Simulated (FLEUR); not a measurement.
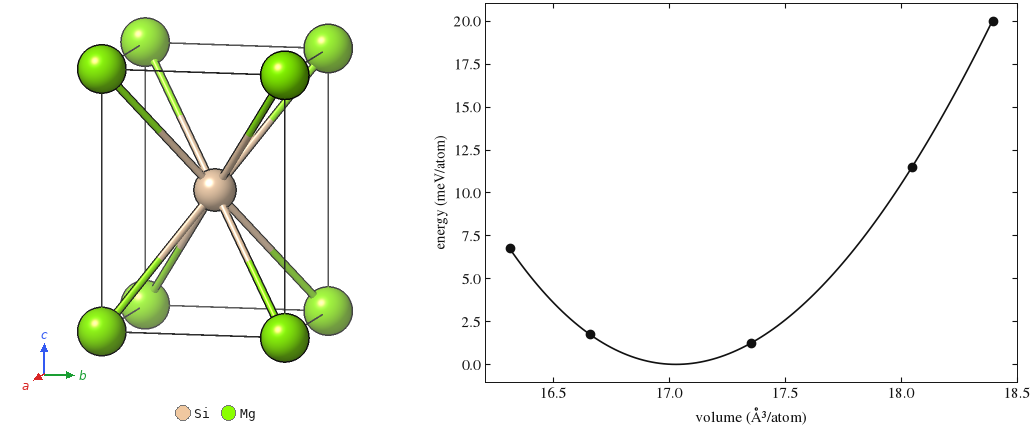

The figure shows the energy against volume for MgSi, space group P4/mmm (No. 123). The conventional cell is drawn beside the plot.

Cell as given: a = 2.908 Å, b = 2.908 Å, c = 4.103 Å, α = 90.00°, β = 90.00°, γ = 90.00°; 2 atoms.

How it was computed, with FLEUR MaX-R8.1 (later development tree): all-electron LAPW DFT, no spin polarisation; energies at scaled volumes of the given cell, shape and fractions fixed, counted from the fit's minimum, third-order Birch-Murnaghan fit. Level: r2SCAN.

```tsv
setting	value
k mesh	9×9×7
occupations	Fermi–Dirac
smearing width	0.05 eV
potentials	all electron
program settings	basis FLAPW, kmax 4.1 1/bohr
```

Give the fitted equation-of-state parameters.

Answer. A third-order Birch–Murnaghan fit gives V0 = 17.03 Å³/atom, B0 = 66.6 GPa and B′ = 4.0.

Keep in mind: the atomic fractions, and in a volume scan the shape, are frozen while scaling, which makes layered, chain and framework solids too stiff.

The computed values:

```json
{"volume (Å³/atom)": "16.31", "energy (meV/atom)": "6.74"}
{"volume (Å³/atom)": "16.66", "energy (meV/atom)": "1.75"}
{"volume (Å³/atom)": "17.35", "energy (meV/atom)": "1.23"}
{"volume (Å³/atom)": "18.05", "energy (meV/atom)": "11.49"}
{"volume (Å³/atom)": "18.40", "energy (meV/atom)": "19.99"}
```
